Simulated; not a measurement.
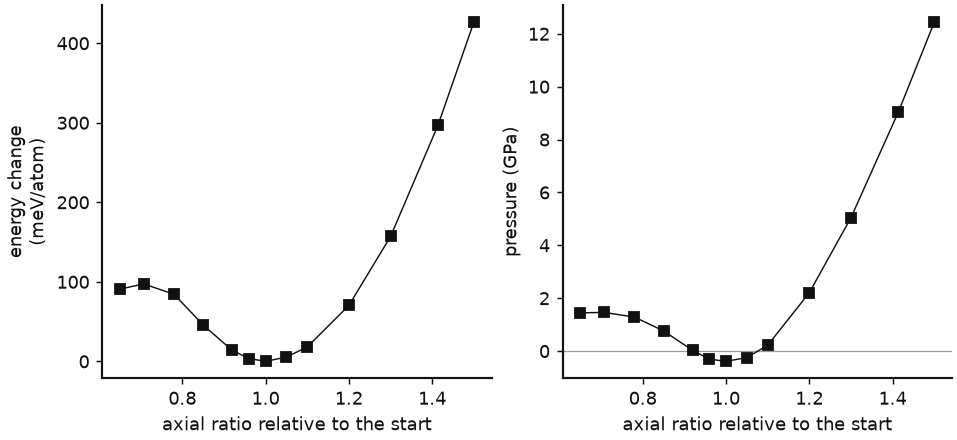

The figure shows the energy change and pressure against relative axial ratio for Al, space group Fm-3m (No. 225).

Cell as given: a = 2.862 Å, b = 2.862 Å, c = 2.862 Å, α = 60.00°, β = 60.00°, γ = 60.00°; 1 atom.

Method: deformation of a crystal at fixed volume, lengths along the axis scaled against those across it, fractional coordinates fixed, by plane-wave density functional theory with PAW datasets, free energies less that of the undisturbed cell, pressure positive in compression; scalar-relativistic. Level: PBE, no spin polarisation.

```json
{"setting": "wave cutoff", "value": "420 eV"}
{"setting": "k mesh", "value": "22×22×22"}
{"setting": "occupations", "value": "Gaussian"}
{"setting": "smearing width", "value": "0.15 eV"}
{"setting": "k shift", "value": "(0, 0, 0) (mesh steps)"}
{"setting": "start", "value": "as given"}
{"setting": "path", "value": "tetragonal"}
{"setting": "axis direction", "value": "(0, 0, 1) (Cartesian unit vector)"}
```

Give the values behind the plot as a table.

| axial ratio relative to the start | energy change (meV/atom) | pressure (GPa) |
| --- | --- | --- |
| 0.650 | 91 | 1.4 |
| 0.707 | 97 | 1.5 |
| 0.780 | 84 | 1.3 |
| 0.850 | 46 | 0.8 |
| 0.920 | 14 | 0.0 |
| 0.960 | 4 | −0.3 |
| 1.000 | 0 | −0.4 |
| 1.050 | 5 | −0.2 |
| 1.100 | 18 | 0.2 |
| 1.200 | 70 | 2.2 |
| 1.300 | 157 | 5.0 |
| 1.414 | 297 | 9.1 |
| 1.500 | 426 | 12.4 |

Keep in mind: reference crystal is not relaxed.

Cost: 13 of the runs behind this (PBE single point) took 1.9 to 5 s of wall time each (median 3.4 s), on one thread of Intel Xeon Platinum 8488C (Sapphire Rapids). Launch command: `dft run input.yaml --threads 1 --pin off --max-ram 2560MiB --backend cpu --events-out ev --progress --plain --runs-dir out`. The hosts were shared, and the program was a development build.
